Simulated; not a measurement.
## Hf₈BO₁₆ (charge +2): geometry relaxation (part 1 of 4)

- system: Hf₈BO₁₆ (defect cell, 25 atoms in the cell, total charge +2)
- method: DFT PBEsol, scalar-relativistic, plane waves, PAW, spin-polarised

The structure derives from a Materials Project entry. It belongs to a series of runs on one base structure; here: B interstitial, charge +2, atoms relaxed at the host's cell.

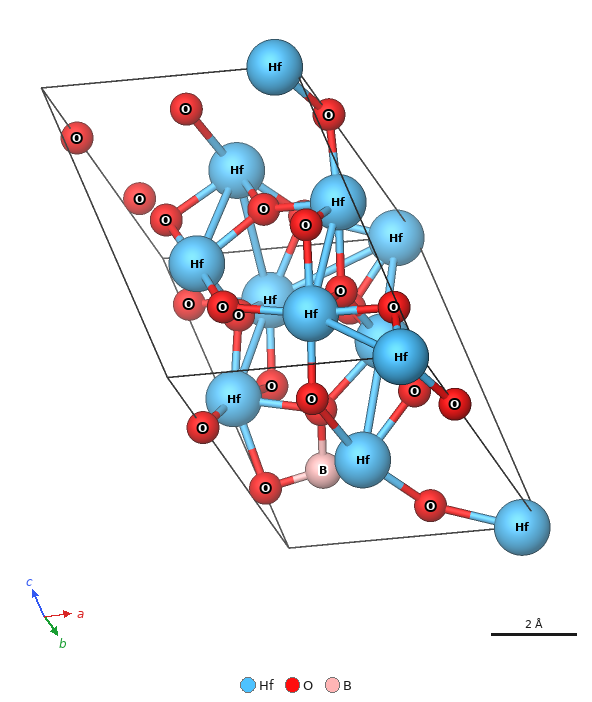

Figure 1. The starting structure (ball-and-stick view of the cell of the calculation, seen at an oblique angle). An atom can appear more than once, as a periodic image.

Input file:
```yaml
crystal:
  lattice:
    - [-4.8301248097, 4.8301248097, 0.0]
    - [-4.8301248097, -4.8301248097, 0.0]
    - [4.8301248097, 0.0, 6.4194328281]
  atoms:
    - { symbol: Hf, position: [-0.0726595854, 0.9831479171, -0.0132169387] }
    - { symbol: Hf, position: [0.2585673604, 0.2362307191, 0.5112407736] }
    - { symbol: Hf, position: [0.5093379587, 0.5474950629, -0.0033751401] }
    - { symbol: Hf, position: [0.7475852479, 0.7469239352, 0.503921683] }
    - { symbol: Hf, position: [0.6309821231, 0.1226731125, 0.2423781629] }
    - { symbol: Hf, position: [0.8788064895, 0.3531826996, 0.7420575666] }
    - { symbol: Hf, position: [0.1113272451, 0.5910269734, 0.2658161909] }
    - { symbol: Hf, position: [0.3576206493, 0.8877572827, 0.7611682724] }
    - { symbol: O, position: [0.9487834997, 0.1815416323, 0.2732746454] }
    - { symbol: O, position: [0.1879384158, 0.3823583427, 0.7540532076] }
    - { symbol: O, position: [0.4091943856, 0.6815012303, 0.2579345121], spin: 0.2 }
    - { symbol: O, position: [0.6479907784, 0.9051477378, 0.720319883] }
    - { symbol: O, position: [0.4811185604, 0.2025566865, 0.0073826427] }
    - { symbol: O, position: [0.7269674288, 0.4394371836, 0.4974392767] }
    - { symbol: O, position: [0.0629781458, 0.7081891583, 0.0298390143], spin: 0.2 }
    - { symbol: O, position: [0.2165094748, 0.932081048, 0.5025562541] }
    - { symbol: O, position: [0.6424081669, 0.8250915261, -0.0081937621], spin: 0.2 }
    - { symbol: O, position: [0.7733114205, 0.0520288619, 0.4954630619] }
    - { symbol: O, position: [-0.0003626008, 0.2943380195, 0.0006432837] }
    - { symbol: O, position: [0.2748849073, 0.5542814838, 0.5189938267] }
    - { symbol: O, position: [0.3215198759, 0.0490742913, 0.2468032877], spin: 0.2 }
    - { symbol: O, position: [0.579623759, 0.3714047287, 0.7529438956] }
    - { symbol: O, position: [0.8098238917, 0.6132938776, 0.2495857665] }
    - { symbol: O, position: [0.0491539129, 0.8657453697, 0.7588226584] }
    - { symbol: B, position: [0.2945507115, 0.809094432, 0.1322648677], spin: 0.2 }
  host:
    lattice:
      - [4.8301248097, 0.0, 0.0]
      - [0.0, 4.8301248097, 0.0]
      - [0.0, 0.0, 3.209716414]
    atoms:
      - { symbol: Hf, position: [0.0, 0.0, 0.0] }
      - { symbol: Hf, position: [0.5, 0.5, 0.5] }
      - { symbol: O, position: [0.1949699023, 0.8050300977, 0.5] }
      - { symbol: O, position: [0.3050300977, 0.3050300977, 0.0] }
      - { symbol: O, position: [0.6949699023, 0.6949699023, 0.0] }
      - { symbol: O, position: [0.8050300977, 0.1949699023, 0.5] }
total_charge: 2
basis:
  ecutwfc: 420
  xc_grid: 2
kpoints:
  mp_grid: { grid: [2, 2, 2], shift: [0.0, 0.0, 0.0] }
hamiltonian:
  xc: pbesol
scf:
  occupations: { method: gaussian, width: 0.01 }
output:
  forces: true
  stress: false
  eigenvalues: true
  populations: true
  charged_corrections:
    defect_position: [0.3125, 0.8125, 0.125]
    epsilon: [[27.3137, 0.0, 0.0], [0.0, 27.3137, 0.0], [0.0, 0.0, 31.2391]]
  write_density: true
  write_potential: true
  elf: true
  volumetric_format: npy
magnetization:
  spin_polarized: true
relax:
  adjacent_minimum: "off"
  f_tol: 0.025
  max_steps: 45
```

Run on 4 threads of Intel Xeon @ 2.50GHz (Skylake/Cascade Lake), 64 GiB of memory available, shared host.

Launched with:
```bash
dft run input.yaml --threads 4 --pin off --max-ram 10240MiB --backend cpu --events-out ev --progress --plain --runs-dir out
```

Log:
```
Engine: dft, x86_64-unknown-linux-gnu
Pseudopotentials: kind: paw
Pseudopotential: Hf, paw, valence charge 26, recommended cutoff 420 eV (normal), Hf.paw
Pseudopotential: O, paw, valence charge 6, recommended cutoff 420 eV (normal), O.paw
Pseudopotential: B, paw, valence charge 3, recommended cutoff 420 eV (normal), B.paw
Functional definition: PBEsol
  exchange = pbesol_x
  correlation = pbesol_c
Crystal: 25 atoms, lattice volume = 299.532 Å³
Basis set: ecut = 420 eV, 5841 PW (Γ), exchange–correlation on 96×96×108 points (8 copies of the dense FFT grid, shifted against one another)
Bands: 184, of which v1, the nominal top of the filled ones, is band 153 counted from 1 (152 counted from 0)
Symmetry: 1 space group operations
Space group: P1 (ITA 1), of the structure as read, at distance tolerance 6.7e-5 Å
Magnetic group: BNS 1.1 (UNI 1), of the structure as read, at distance tolerance 6.7e-5 Å
k-points: 8
Non-local potential: Hf, projectors of the file, l = 0: 3, l = 1: 2, l = 2: 2, l = 3: 3
Non-local potential: O, projectors of the file, l = 0: 2, l = 1: 2, l = 2: 1
Non-local potential: B, projectors of the file, l = 0: 2, l = 1: 2, l = 2: 1
PAW form: soft (Blöchl's): semilocal exchange-correlation on the pseudo side does not see the compensation charge
PAW frozen core: Hf, regenerated for the run's functional, and the local potential with it (the file was generated under x = pbe(κ = 0.804, μ = 0.2195149727645171), c = pbe(β = 0.06672455060314922))
PAW frozen core: O, regenerated for the run's functional, and the local potential with it (the file was generated under x = pbe(κ = 0.804, μ = 0.2195149727645171), c = pbe(β = 0.06672455060314922))
PAW frozen core: B, regenerated for the run's functional, and the local potential with it (the file was generated under x = pbe(κ = 0.804, μ = 0.2195149727645171), c = pbe(β = 0.06672455060314922))
PAW one-centre angular grid: Hf, 590 points (default); XC on 64 Gauss nodes
PAW one-centre angular grid: O, 110 points (default); XC on 64 Gauss nodes
PAW one-centre angular grid: B, 110 points (default); XC on 64 Gauss nodes
Initial density: superposition of atomic densities (chi_scale 0.1, normalization cell, long waves kept (reshape's long-wave potential 0.08 eV rms))
Starting moments: Σ|m| = 1 μB on 5 of 25 sites
Initial wavefunctions: pseudopotential atomic-orbital guess
Functional: x = pbesol(κ = 0.804, μ = 0.12345679012345678), c = pbesol(β = 0.046)
SCF iter   1: F=—  HF=-133990.143646 eV  |F-HF|=—  |Δ(HF+E_count)|=         —  Δρ=6.53e-2 (↑6.53e-2 ↓6.09e-2)  dr2=5.84e1  dr2_m=7.80e-2  M=0.250 μB ∫|m|=0.383 μB  β_m=0.30  ethr=3.10e-3  ⟨swp⟩=5.1  Hψ=8795  notcnv=0  defer=149
Mixer restart at iter 1: flushing history
preconditioner: auto → Resta (q_TF=auto, 2.737 Å⁻¹)  ε∞=4.7  [insulator: Δε(μ)=0.011 eV  Ē_g=18.949 eV  σ=0.010 eV  W_gap=0.57  n_scr=104 (ndim 8)  ℏωp=36.5 eV  f_vac=0.009  D(μ)=11.18/eV (n_scr^D=84)  ε∞_Penn≈4.7]
spin=Collinear: Resta preconditioning applied to the charge; magnetization (m = ρ↑ − ρ↓) channel mixes plain (no charge-response kernel on spin).
SCF iter   2: F=—  HF=-133977.622673 eV  |F-HF|=—  |Δ(HF+E_count)|=    1.25e1  Δρ=3.46e-2 (↑3.46e-2 ↓3.32e-2)  dr2=1.77e1  dr2_m=4.61e-2  M=0.677 μB ∫|m|=0.705 μB  β_m=0.43  ethr=3.10e-3  ⟨swp⟩=3.0  Hψ=5847  notcnv=0  defer=425
preconditioner: auto → Kerker (q_TF=auto, 2.737 Å⁻¹)  [metal: Δε(μ)=0.008 eV  Ē_g=18.366 eV  σ=0.010 eV  W_gap=0.43  n_scr=104 (ndim 8)  ℏωp=36.5 eV  f_vac=0.013  D(μ)=12.92/eV (n_scr^D=112)]
spin=Collinear: Kerker preconditioning applied to the charge; magnetization (m = ρ↑ − ρ↓) channel mixes plain (no charge-response kernel on spin).
SCF iter   3: F=—  HF=-133978.130942 eV  |F-HF|=—  |Δ(HF+E_count)|=   5.08e-1  Δρ=1.72e-2 (↑1.69e-2 ↓1.72e-2)  dr2=4.10e0  dr2_m=3.67e-2  M=1.000 μB ∫|m|=1.017 μB  β_m=0.55  ethr=3.10e-3  ⟨swp⟩=3.9  Hψ=5930  notcnv=0  defer=424
SCF iter   4: F=—  HF=-133980.544095 eV  |F-HF|=—  |Δ(HF+E_count)|=    2.41e0  Δρ=6.99e-3 (↑6.99e-3 ↓6.88e-3)  dr2=7.49e-1  dr2_m=9.01e-3  M=1.000 μB ∫|m|=1.026 μB  β_m=0.67  ethr=1.35e-3  ⟨swp⟩=2.3  Hψ=5912  notcnv=0  defer=430
SCF iter   5: F=—  HF=-133980.600801 eV  |F-HF|=—  |Δ(HF+E_count)|=   5.67e-2  Δρ=3.21e-3 (↑3.21e-3 ↓3.12e-3)  dr2=2.10e-1  dr2_m=7.11e-4  M=1.000 μB ∫|m|=1.026 μB  β_m=0.83  ethr=2.46e-4  ⟨swp⟩=2.1  Hψ=5411  notcnv=0  defer=430
SCF iter   6: F=—  HF=-133980.596774 eV  |F-HF|=—  |Δ(HF+E_count)|=         —  Δρ=1.52e-3 (↑1.52e-3 ↓1.48e-3)  dr2=4.09e-2  dr2_m=1.37e-4  M=1.000 μB ∫|m|=1.024 μB  β_m=0.83  ethr=6.89e-5  ⟨swp⟩=2.4  Hψ=5372  notcnv=0  defer=430
Mixer restart at iter 6: flushing history
preconditioner: auto → Resta (q_TF=auto, 2.737 Å⁻¹)  ε∞=5.2  [insulator: Δε(μ)=0.779 eV  Ē_g=17.703 eV  σ=0.010 eV  W_gap=1.00  n_scr=104 (ndim 8)  ℏωp=36.5 eV  f_vac=0.068  D(μ)=0.00/eV (n_scr^D=0)  ε∞_Penn≈5.2]
spin=Collinear: Resta preconditioning applied to the charge; magnetization (m = ρ↑ − ρ↓) channel mixes plain (no charge-response kernel on spin).
SCF iter   7: F=—  HF=-133980.599972 eV  |F-HF|=—  |Δ(HF+E_count)|=   3.20e-3  Δρ=1.31e-3 (↑1.29e-3 ↓1.31e-3)  dr2=1.93e-2  dr2_m=3.06e-5  M=1.000 μB ∫|m|=1.024 μB  β_m=0.68  ethr=1.34e-5  ⟨swp⟩=3.1  Hψ=6691  notcnv=0  defer=430
SCF iter   8: F=—  HF=-133980.588365 eV  |F-HF|=—  |Δ(HF+E_count)|=   1.16e-2  Δρ=4.57e-4 (↑4.57e-4 ↓4.50e-4)  dr2=5.50e-3  dr2_m=1.23e-5  M=1.000 μB ∫|m|=1.024 μB  β_m=0.83  ethr=6.32e-6  ⟨swp⟩=2.9  Hψ=5581  notcnv=0  defer=430
SCF iter   9: F=—  HF=-133980.589580 eV  |F-HF|=—  |Δ(HF+E_count)|=   1.22e-3  Δρ=4.38e-4 (↑4.38e-4 ↓4.35e-4)  dr2=2.23e-3  dr2_m=2.01e-7  M=1.000 μB ∫|m|=1.024 μB  β_m=0.68  ethr=1.80e-6  ⟨swp⟩=2.0  Hψ=5362  notcnv=0  defer=430
SCF iter  10: F=—  HF=-133980.589214 eV  |F-HF|=—  |Δ(HF+E_count)|=   3.66e-4  Δρ=8.49e-5 (↑8.47e-5 ↓8.49e-5)  dr2=1.22e-4  dr2_m=6.53e-7  M=1.000 μB ∫|m|=1.024 μB  β_m=0.84  ethr=7.30e-7  ⟨swp⟩=2.0  Hψ=4837  notcnv=0  defer=430
SCF iter  11: F=—  HF=-133980.589315 eV  |F-HF|=—  |Δ(HF+E_count)|=   1.00e-4  Δρ=4.67e-5 (↑4.67e-5 ↓4.61e-5)  dr2=2.47e-5  dr2_m=2.97e-8  M=1.000 μB ∫|m|=1.024 μB  β_m=0.83  ethr=4.01e-8  ⟨swp⟩=2.0  Hψ=5384  notcnv=0  defer=430
SCF iter  12: F=-133980.589314 eV  HF=-133980.589320 eV  |F-HF|=6.59e-6  |Δ(HF+E_count)|=   5.44e-6  Δρ=2.89e-5 (↑2.86e-5 ↓2.89e-5)  dr2=8.57e-6  dr2_m=5.13e-9  M=1.000 μB ∫|m|=1.024 μB  ethr=5.12e-9  ⟨swp⟩=15.9  Hψ=28873  notcnv=0
SCF 1 converged in 12 iterations: F = -133980.589314 eV  dr2 = 8.57e-6
  greatest PAW one-centre occupation: 0.999 electrons in one spin orbital (limit 2), on the Hf atom at site 7 (counted from 0), in its partial waves of l = 3
relax step   1: F+E_penalty+E_count = -133980.58931353 eV  Δ(F+E_penalty+E_count) = +0.000e0 eV  max|allowed force component| = 2.324e0 eV/Å  Δτ_max = 0.0000 Å  (12 SCF iters, dr2 threshold 1.56e-5 eV, accepted)
Initial density: handed on by an earlier stage of this run
Starting moments: Σ|m| = 1 μB on 5 of 25 sites; this step starts from the density that it was given
Initial wavefunctions: those handed on with the density
iter 1 solved again at ethr=6.09e-4 eV; its pass at ethr=3.10e-3 eV (dr2=1.86e0 eV) is discarded
SCF iter   1: F=—  HF=-133981.646624 eV  |F-HF|=—  |Δ(HF+E_count)|=         —  Δρ=1.43e-2 (↑1.43e-2 ↓1.38e-2)  dr2=1.85e0  dr2_m=2.90e-2  M=1.000 μB ∫|m|=1.022 μB  β_m=0.30  ethr=6.09e-4  ⟨swp⟩=1.0  Hψ=10370  notcnv=0  defer=283
preconditioner: auto → Resta (q_TF=auto, 2.737 Å⁻¹)  ε∞=5.2  [insulator: Δε(μ)=0.624 eV  Ē_g=17.780 eV  σ=0.010 eV  W_gap=1.00  n_scr=104 (ndim 8)  ℏωp=36.5 eV  f_vac=0.075  D(μ)=0.00/eV (n_scr^D=0)  ε∞_Penn≈5.2]
spin=Collinear: Resta preconditioning applied to the charge; magnetization (m = ρ↑ − ρ↓) channel mixes plain (no charge-response kernel on spin).
SCF iter   2: F=—  HF=-133981.350967 eV  |F-HF|=—  |Δ(HF+E_count)|=   2.96e-1  Δρ=9.32e-3 (↑9.32e-3 ↓9.02e-3)  dr2=7.40e-1  dr2_m=1.44e-2  M=1.000 μB ∫|m|=1.021 μB  β_m=0.54  ethr=6.08e-4  ⟨swp⟩=2.0  Hψ=3038  notcnv=0  defer=410
SCF iter   3: F=—  HF=-133981.158565 eV  |F-HF|=—  |Δ(HF+E_count)|=   1.92e-1  Δρ=1.78e-3 (↑1.78e-3 ↓1.70e-3)  dr2=1.69e-2  dr2_m=6.72e-4  M=1.000 μB ∫|m|=1.021 μB  β_m=0.62  ethr=2.42e-4  ⟨swp⟩=3.0  Hψ=5429  notcnv=0  defer=410
SCF iter   4: F=—  HF=-133981.159688 eV  |F-HF|=—  |Δ(HF+E_count)|=   1.12e-3  Δρ=7.36e-4 (↑7.36e-4 ↓6.61e-4)  dr2=3.22e-3  dr2_m=8.60e-5  M=1.000 μB ∫|m|=1.022 μB  β_m=0.68  ethr=5.54e-6  ⟨swp⟩=3.1  Hψ=5926  notcnv=0  defer=410
SCF iter   5: F=—  HF=-133981.159672 eV  |F-HF|=—  |Δ(HF+E_count)|=   1.59e-5  Δρ=1.61e-4 (↑1.61e-4 ↓1.53e-4)  dr2=2.57e-4  dr2_m=3.26e-6  M=1.000 μB ∫|m|=1.023 μB  β_m=0.68  ethr=1.06e-6  ⟨swp⟩=2.0  Hψ=5414  notcnv=0  defer=410
iter 6 did not close the SCF: its close was put off for a magnetic moment that had not settled (scf_convergence_deferred on its scf_iter line)
SCF iter   6: F=-133981.159659 eV  HF=-133981.159674 eV  |F-HF|=1.48e-5  |Δ(HF+E_count)|=   2.08e-6  Δρ=7.30e-5 (↑6.76e-5 ↓7.30e-5)  dr2=6.28e-5  dr2_m=6.71e-7  M=1.000 μB ∫|m|=1.023 μB  β_m=0.72  ethr=3.28e-8  ⟨swp⟩=16.4  Hψ=30803  notcnv=0
SCF iter   7: F=-133981.159677 eV  HF=-133981.159685 eV  |F-HF|=7.74e-6  |Δ(HF+E_count)|=   1.11e-5  Δρ=3.95e-5 (↑3.95e-5 ↓3.91e-5)  dr2=1.78e-5  dr2_m=1.31e-7  M=1.000 μB ∫|m|=1.023 μB  ethr=2.06e-8  ⟨swp⟩=10.5  Hψ=26452  notcnv=0
SCF 2 converged in 7 iterations: F = -133981.159677 eV  dr2 = 1.78e-5
[... from here on the iterations of each SCF are left out, up to the last one ...]
relax step   2: F+E_penalty+E_count = -133981.15967715 eV  Δ(F+E_penalty+E_count) = -5.704e-1 eV  max|allowed force component| = 1.267e0 eV/Å  Δτ_max = 0.1949 Å  (7 SCF iters, dr2 threshold 1.00e-4 eV, accepted)
[... from here on the SCF iterations and repeated set-up lines of each step are left out, up to the last step ...]
SCF 3 converged in 5 iterations: F = -133981.346683 eV  dr2 = 1.82e-5
relax step   3: F+E_penalty+E_count = -133981.34668336 eV  Δ(F+E_penalty+E_count) = -1.870e-1 eV  max|allowed force component| = 8.607e-1 eV/Å  Δτ_max = 0.0473 Å  (5 SCF iters, dr2 threshold 1.00e-4 eV, accepted)
SCF 4 converged in 6 iterations: F = -133981.426215 eV  dr2 = 5.97e-5
relax step   4: F+E_penalty+E_count = -133981.42621470 eV  Δ(F+E_penalty+E_count) = -7.953e-2 eV  max|allowed force component| = 6.264e-1 eV/Å  Δτ_max = 0.2000 Å  (6 SCF iters, dr2 threshold 1.00e-4 eV, accepted)
SCF 5 converged in 6 iterations: F = -133981.484291 eV  dr2 = 4.63e-5
relax step   5: F+E_penalty+E_count = -133981.48429148 eV  Δ(F+E_penalty+E_count) = -5.808e-2 eV  max|allowed force component| = 9.554e-1 eV/Å  Δτ_max = 0.2000 Å  (6 SCF iters, dr2 threshold 1.00e-4 eV, accepted)
SCF 6 converged in 6 iterations: F = -133981.589074 eV  dr2 = 3.89e-5
relax step   6: F+E_penalty+E_count = -133981.58907362 eV  Δ(F+E_penalty+E_count) = -1.048e-1 eV  max|allowed force component| = 5.011e-1 eV/Å  Δτ_max = 0.1715 Å  (6 SCF iters, dr2 threshold 1.00e-4 eV, accepted)
SCF 7 converged in 5 iterations: F = -133981.610478 eV  dr2 = 9.84e-6
relax step   7: F+E_penalty+E_count = -133981.61047778 eV  Δ(F+E_penalty+E_count) = -2.140e-2 eV  max|allowed force component| = 1.757e-1 eV/Å  Δτ_max = 0.0445 Å  (5 SCF iters, dr2 threshold 6.91e-5 eV, accepted)
SCF 8 converged in 6 iterations: F = -133981.616722 eV  dr2 = 7.29e-7
relax step   8: F+E_penalty+E_count = -133981.61672197 eV  Δ(F+E_penalty+E_count) = -6.244e-3 eV  max|allowed force component| = 7.331e-2 eV/Å  Δτ_max = 0.0239 Å  (6 SCF iters, dr2 threshold 3.79e-6 eV, accepted)
SCF 9 converged in 6 iterations: F = -133981.617904 eV  dr2 = 2.87e-7
relax step   9: F+E_penalty+E_count = -133981.61790421 eV  Δ(F+E_penalty+E_count) = -1.182e-3 eV  max|allowed force component| = 3.347e-2 eV/Å  Δτ_max = 0.0137 Å  (6 SCF iters, dr2 threshold 6.61e-7 eV, accepted)
```
